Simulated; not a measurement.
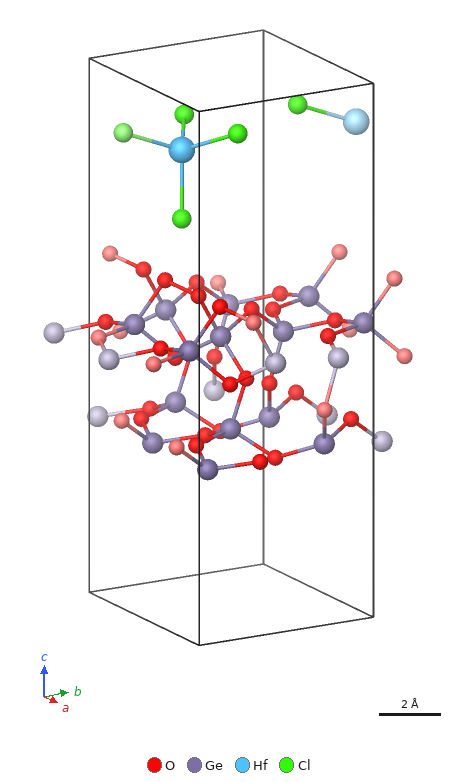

Figure 1. The input geometry (ball-and-stick view of the cell of the calculation, with the vacuum cut short, seen slightly off an axis; neighbours outside the cell are drawn fainter). An atom can appear more than once, as a periodic image.

# Geometry relaxation of HfGe12Cl4O24 (part 1 of 6)

- system: HfGe12Cl4O24 (slab, 41 atoms in the cell)
- method: DFT PBE+D3(BJ), scalar-relativistic, plane waves, PAW, no spin polarisation

The structure derives from a Materials Project entry. The input holds or restrains some coordinates. Forces given for the steps count only the free coordinates. It belongs to a series of runs on one base structure; here: 1 HfCl4 a cell, donor, over a bridge O-O site.

### The input
```yaml
crystal:
  lattice:
    - [9.9855423936, 0.0, 0.0]
    - [-2.4963855984, 7.1698607128, 0.0]
    - [0.0, 0.0, 27.1914149978]
  atoms:
    - { symbol: O, position: [0.3131668802, 0.5544562715, 0.2942105073] }
    - { symbol: O, position: [0.8131668802, 0.5544562715, 0.2942105073] }
    - { symbol: Ge, position: [0.3918687421, 0.1179572996, 0.2999263817] }
    - { symbol: Ge, position: [0.8918687421, 0.1179572996, 0.2999263817] }
    - { symbol: O, position: [0.5278571663, 0.332569323, 0.3110677942] }
    - { symbol: O, position: [0.0278571663, 0.332569323, 0.3110677942] }
    - { symbol: Ge, position: [0.4608335866, 0.7423696837, 0.3146639145] }
    - { symbol: Ge, position: [0.9608335866, 0.7423696837, 0.3146639145] }
    - { symbol: O, position: [0.2327573466, 0.1521700443, 0.3182600349] }
    - { symbol: O, position: [0.7327573466, 0.1521700443, 0.3182600349] }
    - { symbol: Ge, position: [0.2040749341, 0.3667820678, 0.3294014473] }
    - { symbol: Ge, position: [0.7040749341, 0.3667820678, 0.3294014473] }
    - { symbol: O, position: [0.4071235863, 0.9302830959, 0.3351173219] }
    - { symbol: O, position: [0.9071235863, 0.9302830959, 0.3351173219] }
    - { symbol: O, position: [0.5522665445, 0.6861367691, 0.3645433849] }
    - { symbol: O, position: [0.0522665445, 0.6861367691, 0.3645433849] }
    - { symbol: O, position: [0.7394622197, 0.43491947, 0.39163057] }
    - { symbol: O, position: [0.2394622197, 0.43491947, 0.39163057] }
    - { symbol: O, position: [0.4553907801, 0.2065912827, 0.4065540299] }
    - { symbol: O, position: [0.9553907801, 0.2065912827, 0.4065540299] }
    - { symbol: Ge, position: [0.5581421476, 0.7622427259, 0.4267198047] }
    - { symbol: Ge, position: [0.0581421476, 0.7622427259, 0.4267198047] }
    - { symbol: O, position: [0.6922526934, 0.9737845585, 0.4418525686] }
    - { symbol: O, position: [0.1922526934, 0.9737845585, 0.4418525686] }
    - { symbol: Ge, position: [0.6012220636, 0.3752894273, 0.4365980326] }
    - { symbol: Ge, position: [0.1012220636, 0.3752894273, 0.4365980326] }
    - { symbol: O, position: [0.3990652977, 0.8031538143, 0.4419919059] }
    - { symbol: O, position: [0.8990652977, 0.8031538143, 0.4419919059] }
    - { symbol: Ge, position: [0.3760741854, 0.0230459731, 0.4490610281] }
    - { symbol: Ge, position: [0.8760741854, 0.0230459731, 0.4490610281] }
    - { symbol: O, position: [0.5699044862, 0.5729408995, 0.4616289188] }
    - { symbol: O, position: [0.0699044862, 0.5729408995, 0.4616289188] }
    - { symbol: O, position: [0.6100685467, 0.2426447491, 0.4919518654] }
    - { symbol: O, position: [0.1100685467, 0.2426447491, 0.4919518654] }
    - { symbol: O, position: [0.9586347218, 0.1466315017, 0.5050088591] }
    - { symbol: O, position: [0.4586347218, 0.1466315017, 0.5050088591] }
    - { symbol: Hf, position: [0.5343516342, 1.1946381254, 0.6697667432] }
    - { symbol: Cl, position: [0.4834333669, 0.8915446139, 0.6982058663] }
    - { symbol: Cl, position: [0.755780984, 1.3761656846, 0.6982058663] }
    - { symbol: Cl, position: [0.3638405518, 1.3162040777, 0.6982058663] }
    - { symbol: Cl, position: [0.5343516342, 1.1946381254, 0.584445696] }
basis:
  ecutwfc: 420
kpoints:
  mp_grid: { grid: [2, 2, 1] }
hamiltonian:
  xc: pbe
  dispersion: d3bj
scf:
  occupations: { method: gaussian, width: 0.05 }
output:
  forces: true
  eigenvalues: true
  write_density: true
  write_potential: true
  elf: true
  volumetric_format: npy
relax:
  adjacent_minimum: "off"
  f_tol: 0.04
  max_steps: 100
  constraints:
    - { sites: [0, 1, 2, 3, 4, 5, 6, 7, 8, 9, 10, 11, 12, 13, 14, 15, 16, 17] }
efield:
  axis: 3
  dipole_correction: true
  ramp_width: 0.04
```

Hardware: 4 threads of AMD EPYC (Zen 4), 16 GiB of memory available, shared host.

Launched with:
```bash
dft run input.yaml --threads 4 --pin off --max-ram 12288MiB --backend cpu --events-out ev --progress --plain --runs-dir out
```

### Output
```
Engine: dft, x86_64-unknown-linux-gnu
Pseudopotentials: kind: paw
Pseudopotential: O, paw, valence charge 6, recommended cutoff 420 eV (normal), O.paw
Pseudopotential: Ge, paw, valence charge 14, recommended cutoff 420 eV (normal), Ge.paw
Pseudopotential: Hf, paw, valence charge 26, recommended cutoff 420 eV (normal), Hf.paw
Pseudopotential: Cl, paw, valence charge 7, recommended cutoff 420 eV (normal), Cl.paw
Functional definition: PBE
  parameter kappa = 0.804
  parameter beta = 0.06672455060314922
  exchange = pbe_x(kappa = kappa, mu = beta*pi^2/3)
  correlation = pbe_c(beta = beta)
Crystal: 41 atoms, lattice volume = 1946.768 Å³
Basis set: ecut = 420 eV, 38081 PW (Γ), exchange–correlation on 144×108×384 points (8 copies of the dense FFT grid, shifted against one another)
Bands: 224, of which v1, the nominal top of the filled ones, is band 183 counted from 1 (182 counted from 0)
Symmetry: 1 space group operations
Space group: P1 (ITA 1), of the structure as read, at distance tolerance 1.2e-4 Å
k-points: 4
Non-local potential: O, projectors of the file, l = 0: 2, l = 1: 2, l = 2: 1
Non-local potential: Ge, projectors of the file, l = 0: 2, l = 1: 2, l = 2: 3, l = 3: 1
Non-local potential: Hf, projectors of the file, l = 0: 3, l = 1: 2, l = 2: 2, l = 3: 3
Non-local potential: Cl, projectors of the file, l = 0: 2, l = 1: 2, l = 2: 2
PAW form: soft (Blöchl's): semilocal exchange-correlation on the pseudo side does not see the compensation charge
PAW one-centre angular grid: O, 110 points (default); XC on 64 Gauss nodes
PAW one-centre angular grid: Ge, 590 points (default); XC on 64 Gauss nodes
PAW one-centre angular grid: Hf, 590 points (default); XC on 64 Gauss nodes
PAW one-centre angular grid: Cl, 110 points (default); XC on 64 Gauss nodes
Initial density: superposition of atomic densities (neutral atoms: chi_scale 0, normalization atom), corrected by the library's trained network
Initial wavefunctions: pseudopotential atomic-orbital guess
Functional: x = pbe(κ = 0.804, μ = 0.2195149727645171), c = pbe(β = 0.06672455060314922)
SCF iter   1: F=—  HF=-85192.909889 eV  |F-HF|=—  |Δ(HF+E_count)|=         —  Δρ=5.23e-3  dr2=1.09e0  ethr=1.77e-3  p=-0.319 e·Å  D=-2.97e-2 V/Å  ΔV_dip=0.81 eV  dr2_dipole=8.55e-2  V_vac-E_F(+/−)=5.98/5.17 eV  ⟨swp⟩=6.0  Hψ=3294  notcnv=0  defer=96
efield: sawtooth ramp at fractional position 0.9762 (placed from the atoms, in the widest stretch of the axis that holds none; the zero of the levels goes with the place), width 0.0400; the density the first Hamiltonian is built on has a dipole p = -0.319 e·Å; the dipole correction subtracts the counter field D = -2.97e-2 V/Å, which shifts the + side's vacuum level by +0.81 eV against the − side's; the planar-averaged density in the ramp window peaks in size at 7.7e-6 e/Å³
preconditioner: auto → LDOS  [insulator: Δε(μ)=0.122 eV  Ē_g=18.775 eV  σ=0.050 eV  W_gap=0.61  n_scr=300 (ndim 8)  ℏωp=15.9 eV  f_vac=0.657  D(μ)=16.03/eV (n_scr^D=56)  ε∞_Penn≈1.7  β→1.0]
SCF iter   2: F=—  HF=-85193.067693 eV  |F-HF|=—  |Δ(HF+E_count)|=   1.58e-1  Δρ=7.25e-3  dr2=1.49e0  ethr=2.98e-4  p=-0.993 e·Å  D=-9.23e-2 V/Å  ΔV_dip=2.51 eV  dr2_dipole=9.10e-2  V_vac-E_F(+/−)=7.66/5.15 eV  ⟨swp⟩=3.0  Hψ=1544  notcnv=0  defer=140
SCF iter   3: F=—  HF=-85192.847771 eV  |F-HF|=—  |Δ(HF+E_count)|=   2.20e-1  Δρ=2.42e-3  dr2=1.52e-1  ethr=2.98e-4  p=-0.768 e·Å  D=-7.14e-2 V/Å  ΔV_dip=1.94 eV  dr2_dipole=1.39e-3  V_vac-E_F(+/−)=7.10/5.16 eV  ⟨swp⟩=3.0  Hψ=1310  notcnv=0  defer=140
SCF iter   4: F=—  HF=-85192.828056 eV  |F-HF|=—  |Δ(HF+E_count)|=   1.97e-2  Δρ=1.23e-3  dr2=3.96e-2  ethr=4.15e-5  p=-0.726 e·Å  D=-6.75e-2 V/Å  ΔV_dip=1.84 eV  dr2_dipole=2.42e-6  V_vac-E_F(+/−)=7.00/5.16 eV  ⟨swp⟩=2.0  Hψ=1252  notcnv=0  defer=140
SCF iter   5: F=—  HF=-85192.826071 eV  |F-HF|=—  |Δ(HF+E_count)|=   1.99e-3  Δρ=9.30e-4  dr2=2.40e-2  ethr=1.08e-5  p=-0.719 e·Å  D=-6.68e-2 V/Å  ΔV_dip=1.82 eV  dr2_dipole=6.53e-5  V_vac-E_F(+/−)=6.98/5.16 eV  ⟨swp⟩=2.0  Hψ=1375  notcnv=0  defer=140
SCF iter   6: F=—  HF=-85192.823999 eV  |F-HF|=—  |Δ(HF+E_count)|=   2.07e-3  Δρ=5.94e-4  dr2=1.19e-2  ethr=6.57e-6  p=-0.708 e·Å  D=-6.58e-2 V/Å  ΔV_dip=1.79 eV  dr2_dipole=2.42e-4  V_vac-E_F(+/−)=6.95/5.16 eV  ⟨swp⟩=2.0  Hψ=1153  notcnv=0  defer=140
SCF iter   7: F=—  HF=-85192.823248 eV  |F-HF|=—  |Δ(HF+E_count)|=   7.51e-4  Δρ=4.32e-4  dr2=5.60e-3  ethr=3.25e-6  p=-0.705 e·Å  D=-6.55e-2 V/Å  ΔV_dip=1.78 eV  dr2_dipole=2.64e-4  V_vac-E_F(+/−)=6.94/5.16 eV  ⟨swp⟩=2.0  Hψ=1152  notcnv=0  defer=140
SCF iter   8: F=—  HF=-85192.823011 eV  |F-HF|=—  |Δ(HF+E_count)|=   2.37e-4  Δρ=2.80e-4  dr2=2.30e-3  ethr=1.53e-6  p=-0.708 e·Å  D=-6.58e-2 V/Å  ΔV_dip=1.79 eV  dr2_dipole=1.54e-4  V_vac-E_F(+/−)=6.95/5.16 eV  ⟨swp⟩=2.0  Hψ=1038  notcnv=0  defer=140
SCF iter   9: F=—  HF=-85192.823151 eV  |F-HF|=—  |Δ(HF+E_count)|=   1.40e-4  Δρ=1.67e-4  dr2=1.02e-3  ethr=6.27e-7  p=-0.716 e·Å  D=-6.65e-2 V/Å  ΔV_dip=1.81 eV  dr2_dipole=1.93e-5  V_vac-E_F(+/−)=6.96/5.15 eV  ⟨swp⟩=2.0  Hψ=1064  notcnv=0  defer=140
SCF iter  10: F=—  HF=-85192.823097 eV  |F-HF|=—  |Δ(HF+E_count)|=   5.41e-5  Δρ=1.22e-4  dr2=4.66e-4  ethr=2.79e-7  p=-0.718 e·Å  D=-6.67e-2 V/Å  ΔV_dip=1.81 eV  dr2_dipole=5.84e-6  V_vac-E_F(+/−)=6.97/5.15 eV  ⟨swp⟩=2.0  Hψ=1207  notcnv=0  defer=140
SCF iter  11: F=—  HF=-85192.823076 eV  |F-HF|=—  |Δ(HF+E_count)|=   2.02e-5  Δρ=8.78e-5  dr2=1.93e-4  ethr=1.27e-7  p=-0.720 e·Å  D=-6.69e-2 V/Å  ΔV_dip=1.82 eV  dr2_dipole=2.48e-6  V_vac-E_F(+/−)=6.97/5.15 eV  ⟨swp⟩=2.0  Hψ=1229  notcnv=0  defer=140
SCF iter  12: F=—  HF=-85192.823070 eV  |F-HF|=—  |Δ(HF+E_count)|=   6.80e-6  Δρ=5.39e-5  dr2=6.54e-5  ethr=5.26e-8  p=-0.722 e·Å  D=-6.71e-2 V/Å  ΔV_dip=1.82 eV  dr2_dipole=2.89e-8  V_vac-E_F(+/−)=6.97/5.15 eV  ⟨swp⟩=2.0  Hψ=1185  notcnv=0  defer=140
SCF iter  13: F=-85192.823105 eV  HF=-85192.823092 eV  |F-HF|=1.28e-5  |Δ(HF+E_count)|=   2.27e-5  Δρ=3.03e-5  dr2=1.68e-5  ethr=1.09e-8  p=-0.722 e·Å  D=-6.72e-2 V/Å  ΔV_dip=1.83 eV  dr2_dipole=1.55e-9  V_vac-E_F(+/−)=6.97/5.15 eV  ⟨swp⟩=24.0  Hψ=10093  notcnv=0
SCF 1 converged in 13 iterations: F = -85192.823105 eV  dr2 = 1.68e-5
  greatest PAW one-centre occupation: 0.999 electrons in one spin orbital (limit 2), on the Ge atom at site 25 (counted from 0), in its partial waves of l = 2
relax step   1: F+E_penalty+E_count = -85192.82310515 eV  Δ(F+E_penalty+E_count) = +0.000e0 eV  max|allowed force component| = 2.732e0 eV/Å  Δτ_max = 0.0000 Å  (13 SCF iters, dr2 threshold 4.00e-5 eV, accepted)
Initial density: handed on by an earlier stage of this run
Initial wavefunctions: those handed on with the density
iter 1 solved again at ethr=5.29e-5 eV; its pass at ethr=3.10e-3 eV (dr2=1.94e-1 eV) is discarded
SCF iter   1: F=—  HF=-85193.266442 eV  |F-HF|=—  |Δ(HF+E_count)|=         —  Δρ=4.38e-3  dr2=1.97e-1  ethr=5.29e-5  p=-0.722 e·Å  D=-6.72e-2 V/Å  ΔV_dip=1.83 eV  dr2_dipole=2.62e-4  V_vac-E_F(+/−)=6.97/5.15 eV  ⟨swp⟩=2.0  Hψ=2772  notcnv=0  defer=131
efield: sawtooth ramp at fractional position 0.9762 (handed on by an earlier solve), width 0.0400; the density the first Hamiltonian is built on has a dipole p = -0.722 e·Å; the dipole correction subtracts the counter field D = -6.72e-2 V/Å, which shifts the + side's vacuum level by +1.83 eV against the − side's; the planar-averaged density in the ramp window peaks in size at 6.6e-6 e/Å³
preconditioner: auto → LDOS  [metal: Δε(μ)=0.039 eV  Ē_g=18.816 eV  σ=0.050 eV  W_gap=0.41  n_scr=300 (ndim 8)  ℏωp=15.9 eV  f_vac=0.658  D(μ)=15.52/eV (n_scr^D=56)  β→1.0]
SCF iter   2: F=—  HF=-85193.343445 eV  |F-HF|=—  |Δ(HF+E_count)|=   7.70e-2  Δρ=3.49e-3  dr2=3.66e-1  ethr=5.29e-5  p=-0.766 e·Å  D=-7.12e-2 V/Å  ΔV_dip=1.94 eV  dr2_dipole=5.46e-3  V_vac-E_F(+/−)=7.08/5.15 eV  ⟨swp⟩=3.0  Hψ=1704  notcnv=0  defer=131
SCF iter   3: F=—  HF=-85193.247357 eV  |F-HF|=—  |Δ(HF+E_count)|=   9.61e-2  Δρ=9.04e-4  dr2=2.90e-2  ethr=5.29e-5  p=-0.679 e·Å  D=-6.31e-2 V/Å  ΔV_dip=1.72 eV  dr2_dipole=1.31e-4  V_vac-E_F(+/−)=6.86/5.15 eV  ⟨swp⟩=3.0  Hψ=1788  notcnv=0  defer=138
SCF iter   4: F=—  HF=-85193.244054 eV  |F-HF|=—  |Δ(HF+E_count)|=   3.30e-3  Δρ=4.47e-4  dr2=7.37e-3  ethr=7.92e-6  p=-0.685 e·Å  D=-6.37e-2 V/Å  ΔV_dip=1.73 eV  dr2_dipole=2.77e-5  V_vac-E_F(+/−)=6.88/5.15 eV  ⟨swp⟩=2.0  Hψ=1476  notcnv=0  defer=138
SCF iter   5: F=—  HF=-85193.242386 eV  |F-HF|=—  |Δ(HF+E_count)|=   1.67e-3  Δρ=1.30e-4  dr2=3.15e-4  ethr=2.01e-6  p=-0.693 e·Å  D=-6.44e-2 V/Å  ΔV_dip=1.75 eV  dr2_dipole=1.77e-6  V_vac-E_F(+/−)=6.90/5.15 eV  ⟨swp⟩=2.0  Hψ=1473  notcnv=0  defer=138
SCF iter   6: F=-85193.242354 eV  HF=-85193.242356 eV  |F-HF|=2.12e-6  |Δ(HF+E_count)|=   2.98e-5  Δρ=5.32e-5  dr2=3.99e-5  ethr=2.73e-8  p=-0.691 e·Å  D=-6.42e-2 V/Å  ΔV_dip=1.75 eV  dr2_dipole=1.04e-8  V_vac-E_F(+/−)=6.89/5.15 eV  ⟨swp⟩=19.5  Hψ=9532  notcnv=0
SCF 2 converged in 6 iterations: F = -85193.242354 eV  dr2 = 3.99e-5
[... from here on the iterations of each SCF are left out, up to the last one ...]
relax step   2: F+E_penalty+E_count = -85193.24235415 eV  Δ(F+E_penalty+E_count) = -4.192e-1 eV  max|allowed force component| = 6.305e-1 eV/Å  Δτ_max = 0.1964 Å  (6 SCF iters, dr2 threshold 1.00e-4 eV, accepted)
[... from here on the SCF iterations and repeated set-up lines of each step are left out, up to the last step ...]
SCF 3 converged in 7 iterations: F = -85193.397365 eV  dr2 = 7.85e-6
relax step   3: F+E_penalty+E_count = -85193.39736491 eV  Δ(F+E_penalty+E_count) = -1.550e-1 eV  max|allowed force component| = 1.237e-1 eV/Å  Δτ_max = 0.1920 Å  (7 SCF iters, dr2 threshold 2.48e-5 eV, accepted)
SCF 4 converged in 11 iterations: F = -85193.456437 eV  dr2 = 5.87e-8
relax step   4: F+E_penalty+E_count = -85193.45643745 eV  Δ(F+E_penalty+E_count) = -5.907e-2 eV  max|allowed force component| = 7.883e-2 eV/Å  Δτ_max = 0.1945 Å  (11 SCF iters, accepted)
SCF 5 converged in 12 iterations: F = -85193.492163 eV  dr2 = 9.48e-8
relax step   5: F+E_penalty+E_count = -85193.49216302 eV  Δ(F+E_penalty+E_count) = -3.573e-2 eV  max|allowed force component| = 1.311e-1 eV/Å  Δτ_max = 0.2000 Å  (12 SCF iters, accepted)
SCF 6 converged in 7 iterations: F = -85193.510837 eV  dr2 = 2.53e-6
relax step   6: F+E_penalty+E_count = -85193.51083721 eV  Δ(F+E_penalty+E_count) = -1.867e-2 eV  max|allowed force component| = 2.074e-1 eV/Å  Δτ_max = 0.2000 Å  (7 SCF iters, dr2 threshold 6.97e-6 eV, accepted)
SCF 7 converged in 6 iterations: F = -85193.521227 eV  dr2 = 1.29e-5
relax step   7: F+E_penalty+E_count = -85193.52122745 eV  Δ(F+E_penalty+E_count) = -1.039e-2 eV  max|allowed force component| = 7.463e-2 eV/Å  Δτ_max = 0.1950 Å  (6 SCF iters, dr2 threshold 4.30e-5 eV, accepted)
SCF 8 converged in 11 iterations: F = -85193.523595 eV  dr2 = 2.63e-8
relax step   8: F+E_penalty+E_count = -85193.52359539 eV  Δ(F+E_penalty+E_count) = -2.368e-3 eV  max|allowed force component| = 3.365e-2 eV/Å  Δτ_max = 0.1099 Å  (11 SCF iters, accepted)
SCF 9 converged in 10 iterations: F = -85193.522090 eV  dr2 = 5.44e-8
relax step   9: F+E_penalty+E_count = -85193.52209004 eV  Δ(F+E_penalty+E_count) = +1.505e-3 eV  max|allowed force component| = 9.509e-2 eV/Å  Δτ_max = 0.1951 Å  (10 SCF iters, rejected (line search))
SCF 10 converged in 10 iterations: F = -85193.525579 eV  dr2 = 5.64e-9
relax step  10: F+E_penalty+E_count = -85193.52557914 eV  Δ(F+E_penalty+E_count) = -1.984e-3 eV  max|allowed force component| = 1.420e-2 eV/Å  Δτ_max = 0.0951 Å  (10 SCF iters, accepted)
SCF 11 converged in 9 iterations: F = -85193.526450 eV  dr2 = 5.45e-8
relax step  11: F+E_penalty+E_count = -85193.52645011 eV  Δ(F+E_penalty+E_count) = -8.710e-4 eV  max|allowed force component| = 3.967e-2 eV/Å  Δτ_max = 0.0974 Å  (9 SCF iters, accepted)
SCF 12 converged in 9 iterations: F = -85193.527439 eV  dr2 = 9.96e-8
relax step  12: F+E_penalty+E_count = -85193.52743882 eV  Δ(F+E_penalty+E_count) = -9.887e-4 eV  max|allowed force component| = 8.173e-2 eV/Å  Δτ_max = 0.1432 Å  (9 SCF iters, accepted)
SCF 13 converged in 6 iterations: F = -85193.528596 eV  dr2 = 8.02e-7
relax step  13: F+E_penalty+E_count = -85193.52859609 eV  Δ(F+E_penalty+E_count) = -1.157e-3 eV  max|allowed force component| = 7.524e-2 eV/Å  Δτ_max = 0.0644 Å  (6 SCF iters, dr2 threshold 6.68e-6 eV, accepted)
SCF 14 converged in 7 iterations: F = -85193.532446 eV  dr2 = 1.77e-6
relax step  14: F+E_penalty+E_count = -85193.53244625 eV  Δ(F+E_penalty+E_count) = -3.850e-3 eV  max|allowed force component| = 8.766e-2 eV/Å  Δτ_max = 0.1971 Å  (7 SCF iters, dr2 threshold 4.80e-6 eV, accepted)
SCF 15 converged in 7 iterations: F = -85193.536029 eV  dr2 = 1.66e-6
relax step  15: F+E_penalty+E_count = -85193.53602896 eV  Δ(F+E_penalty+E_count) = -3.583e-3 eV  max|allowed force component| = 1.196e-1 eV/Å  Δτ_max = 0.1951 Å  (7 SCF iters, dr2 threshold 6.51e-6 eV, accepted)
SCF 16 converged in 6 iterations: F = -85193.540462 eV  dr2 = 7.75e-6
relax step  16: F+E_penalty+E_count = -85193.54046229 eV  Δ(F+E_penalty+E_count) = -4.433e-3 eV  max|allowed force component| = 1.519e-1 eV/Å  Δτ_max = 0.1952 Å  (6 SCF iters, dr2 threshold 1.43e-5 eV, accepted)
SCF 17 converged in 6 iterations: F = -85193.544650 eV  dr2 = 6.27e-6
relax step  17: F+E_penalty+E_count = -85193.54465003 eV  Δ(F+E_penalty+E_count) = -4.188e-3 eV  max|allowed force component| = 1.811e-1 eV/Å  Δτ_max = 0.1948 Å  (6 SCF iters, dr2 threshold 2.31e-5 eV, accepted)
SCF 18 converged in 6 iterations: F = -85193.552568 eV  dr2 = 1.40e-5
```

The PBE+D3(BJ) relaxation behind this (41 atoms in its input) needed 13 min of wall time on 4 threads of AMD EPYC 9R14 (Zen 4). The machine was shared with other jobs. The program was a development build.
